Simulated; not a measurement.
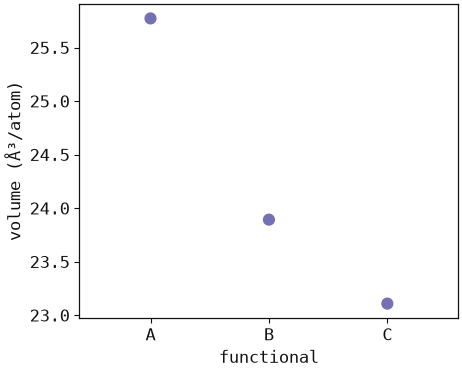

The plot gives the computed volume by functional for Na₂Au, space group I4/mcm (No. 140). The labels are replaced by letters. In alphabetical order the cases are: LDA; PBE; PBE+D3(BJ).

Cell as given: a = 5.927 Å, b = 5.927 Å, c = 5.927 Å, α = 102.53°, β = 102.53°, γ = 124.47°; 6 atoms.

Calculation: volume and cell lengths of one structure relaxed by several density functionals; plane waves with PAW datasets, Γ-centred k mesh. All runs: no spin polarisation.

- occupations: Gaussian
- smearing width: 0.1 eV

The space group named is that of the starting cell.

### Which letter stands for which functional?

A: PBE (25.8 Å³/atom); B: PBE+D3(BJ) (23.9 Å³/atom); C: LDA (23.1 Å³/atom).

Cost: 3 of the runs behind this (inputs of 6 atoms) took 25 to 35 s of wall time each, on one thread of AMD EPYC 9R45 (Zen 5). The hosts were shared, and the program was a development build.
